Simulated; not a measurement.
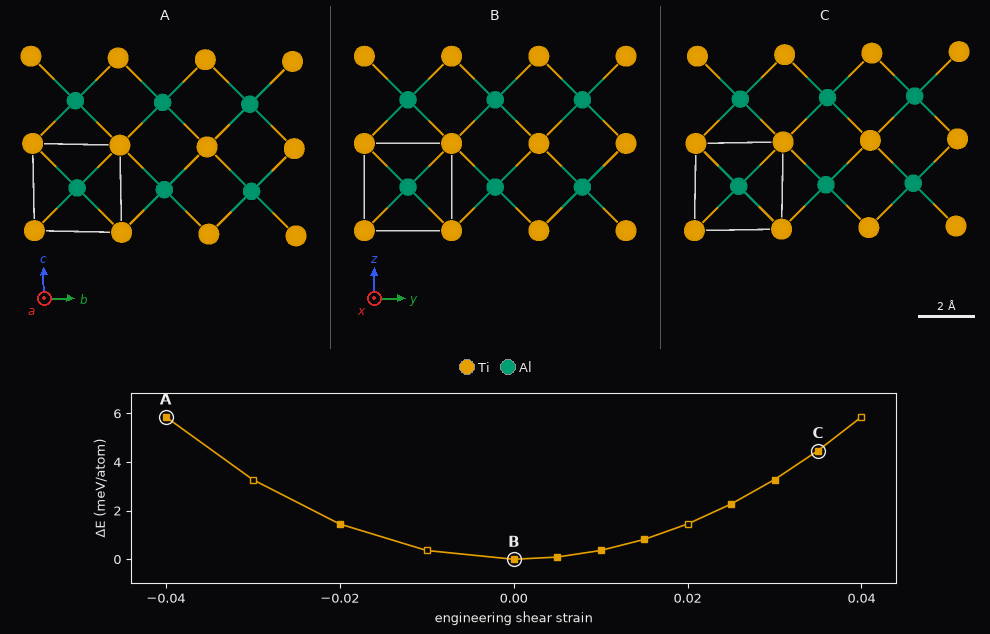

Energy scan for a crystal of TiAl (Pm-3m), in which the cell is strained in shear in the yz plane, with the atoms kept at their fractional coordinates. x, y and z are the Cartesian axes of the input. The lettered frames are marked on the plot. Hollow markers are points alike by symmetry, not computed again. Style: ball-and-stick. Shown: the cell of the calculation, repeated 2 × 3 × 2 with one cell outlined, along the a axis.

Level of theory: DFT PBEsol, scalar-relativistic, plane waves, PAW. Set-up: plane-wave cutoff 420 eV; k-point mesh 20 × 20 × 20; occupations gaussian; smearing width 0.15 eV; no spin polarisation. Energies (free energies at the smearing named) are counted from the relaxed crystal.

### Describe the profile.

Of the computed points the lowest is at the strain 0.00, 0.00 meV/atom. The curvature at zero strain, (1/V) d²E/dε², is about 74 GPa; it is C₄₄ with clamped ions. The distortion takes the space group from Pm-3m to Cmmm. At the strain −0.04 the cell of the drawing goes b 3.156 → 3.157 Å, c 3.156 → 3.157 Å, α 90.0° → 92.3°.

The computed points:

| engineering shear strain | ΔE (meV/atom) |
| --- | --- |
| −0.040 | 5.86 |
| −0.030 | 3.28 |
| −0.020 | 1.45 |
| −0.010 | 0.36 |
| 0.000 | 0.00 |
| 0.005 | 0.09 |
| 0.010 | 0.36 |
| 0.015 | 0.82 |
| 0.020 | 1.45 |
| 0.025 | 2.27 |
| 0.030 | 3.28 |
| 0.035 | 4.47 |
| 0.040 | 5.86 |

Points that are alike by symmetry were computed once.

Cost: 9 of the runs behind this (PBEsol single point; inputs of 2 atoms) took 2.5 to 14 s of wall time each (median 13 s), on one thread of AMD EPYC 9R45 (Zen 5). Launch command: `dft run input.yaml --threads 1 --pin off --max-ram 2560MiB --backend cpu --events-out ev --progress --plain --runs-dir out`. The hosts were shared with other jobs. The program was a development build.
